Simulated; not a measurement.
Cell and atoms:

```
CELL_PARAMETERS angstrom
8.33479 0.00000 0.00000
-4.16740 7.21814 0.00000
0.00000 0.00000 23.59713
ATOMIC_POSITIONS crystal
P 0.50000 0.00000 0.35087
P 0.50000 0.50000 0.35087
P 0.00000 0.00000 0.35087
P 0.00000 0.50000 0.35087
In 0.16667 0.83333 0.38692
In 0.16667 0.33333 0.38692
In 0.66667 0.83333 0.38692
In 0.66667 0.33333 0.38692
P 0.63893 0.82076 0.50091
P 0.67099 0.34181 0.50471
P 0.18212 0.82076 0.50091
P 0.17793 0.35564 0.50334
In 0.33386 0.66743 0.56494
In 0.32513 0.16082 0.51394
In 0.84493 0.68954 0.51980
In 0.83588 0.16086 0.51394
C 0.02089 0.04188 0.64112
N 0.94183 0.88454 0.63134
H 0.09480 0.18893 0.64913
```

Describe what this structure looks like.

It has the composition In8P8HCN. Atoms per cell: 19 (8 In, 8 P, 1 H, 1 C, 1 N). The C atoms are each bonded to one N and one H in a nearly linear arrangement (1.16 Å to N, 1.08 Å to H). Each N atom is coordinated by one C at 1.16 Å. H bonds to one C at 1.08 Å.

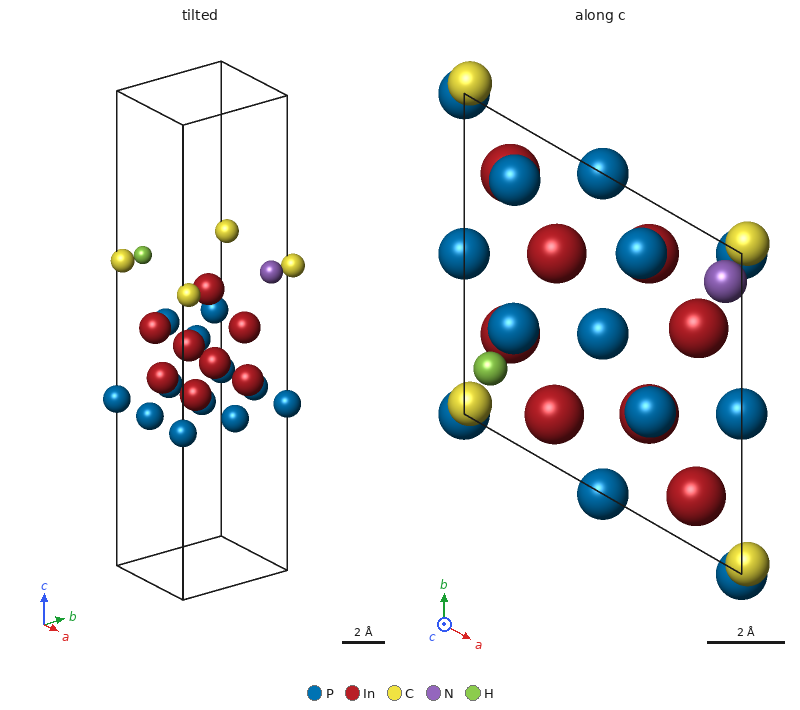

Crystal structure, spheres-only style, seen slightly off an axis and along the c axis. The lines enclose the simulation cell; boundary atoms appear with their images. Colours: indium red, phosphorus blue, hydrogen green, carbon yellow, nitrogen purple.

It goes back to a structure as deposited in the Crystallography Open Database, from which, or from its relaxed cell, a slab was cut and an adsorbate added. The atoms were relaxed in a fixed cell with DFT PBE+D3(BJ), scalar-relativistic, plane waves, PAW, but for eight held in place.

The PBE+D3(BJ) relaxation behind this (19 atoms in its input) took 5.8 min of wall time on 4 threads of Arm Neoverse V1, with a peak memory of 3.1 GiB. Launch command: `dft run input.yaml --threads 4 --pin off --max-ram 12288MiB --backend cpu --events-out ev --progress --plain --runs-dir out`. The host was shared with other jobs. The program was a development build.
